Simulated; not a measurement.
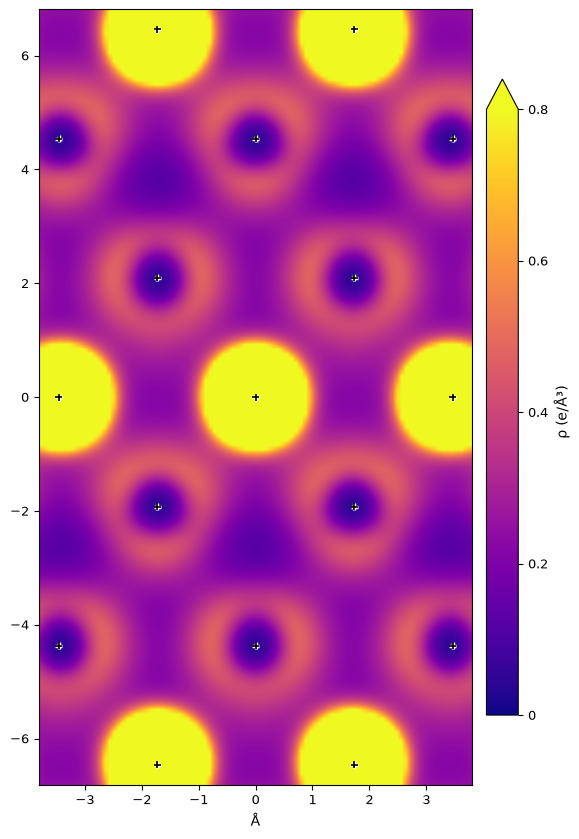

The valence electron density on a plane through atoms (crosses mark nuclei in the plane).

Method: DFT PBEsol, scalar-relativistic, plane waves, PAW.

Candidates:
A. ZrSi2, a = 3.46 Å, b = 12.93 Å, c = 3.45 Å, α = 90.00°, β = 90.00°, γ = 90.00°. Space group Cmcm; computed pressure about 50 GPa in this cell.
B. Ni3Ge, a = 3.52 Å, b = 4.98 Å, c = 4.98 Å, α = 90.00°, β = 90.00°, γ = 90.00°. Space group P1; a structure from a database of computed crystals, not necessarily the ambient phase; changed on purpose from its base cell (all atoms moved at random, sigma 0.05 A a component); not relaxed (largest force 1.5 eV/Å); computed without spin polarisation.

**Which candidate gave the map?**

Candidate A: ZrSi2 on the (001) plane of the conventional cell, which holds Zr and Si.

Timing: of two timed runs behind this (inputs of 6 to 8 atoms), the shorter took 2.4 min of wall time and the longer 3.9 min, on 1 to 2 threads of Arm Neoverse N1 or Arm Neoverse V2. The hosts were shared with other jobs. The program was a development build.
